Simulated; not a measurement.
```xyz
12
Lattice="4.2288 0.0000 0.0000 -2.1144 3.6623 0.0000 0.0000 0.0000 20.7015" Properties=species:S:1:pos:R:3 pbc="T T T"
In    0.0000    2.4415    6.0349
In    0.0000    0.0000   12.9356
In    2.1144    1.2207   19.8360
Ga    0.0000    0.0000    2.5833
Ga    2.1144    1.2207    9.4838
Ga    0.0000    2.4415   16.3844
As    0.0000    0.0000    0.0983
As    2.1144    1.2207    6.9988
As    0.0000    2.4415   13.8994
As    0.0000    2.4415    3.3592
As    0.0000    0.0000   10.2597
As    2.1144    1.2207   17.1603
```

Space group R3m; a cell that goes back to a database of computed crystals (as listed there, or changed since), not necessarily the ambient phase.

The calculation used an electronic-structure code, DFT PBE, spin-orbit coupling, plane waves, PAW.

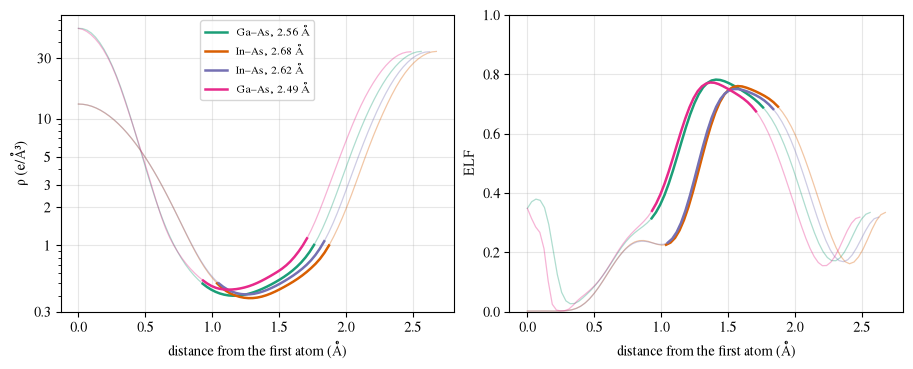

InGaAs$_{2}$. Valence pseudo-density and ELF along straight lines between neighbouring atoms. Thin, pale parts lie inside the atomic spheres.

In a PAW calculation such maps are meaningful between the atoms, not at the nuclei.

Compare the contacts.

Ga–As (2.56 Å): ρ is about 0.42 e/Å³ halfway; the ELF peaks at about 0.80 between the atoms.
In–As (2.68 Å): ρ is about 0.39 e/Å³ halfway; the ELF peaks at about 0.75 between the atoms.
In–As (2.62 Å): the density is about 0.41 e/Å³ at the midpoint; the ELF peaks at about 0.75 between the atoms.
Ga–As (2.49 Å): the density is about 0.46 e/Å³ at the midpoint; the ELF peaks at about 0.75 between the atoms.

Timing: the PBE single point with spin-orbit coupling behind this (4 atoms in its input) needed 10 min of wall time on one thread of Arm Neoverse V1, with a peak memory of 2.1 GiB. Command: `dft run input.yaml --threads 1 --pin off --max-ram 2560MiB --backend cpu --events-out ev --progress --plain --runs-dir out`. The host was shared with other jobs. The program was a development build.
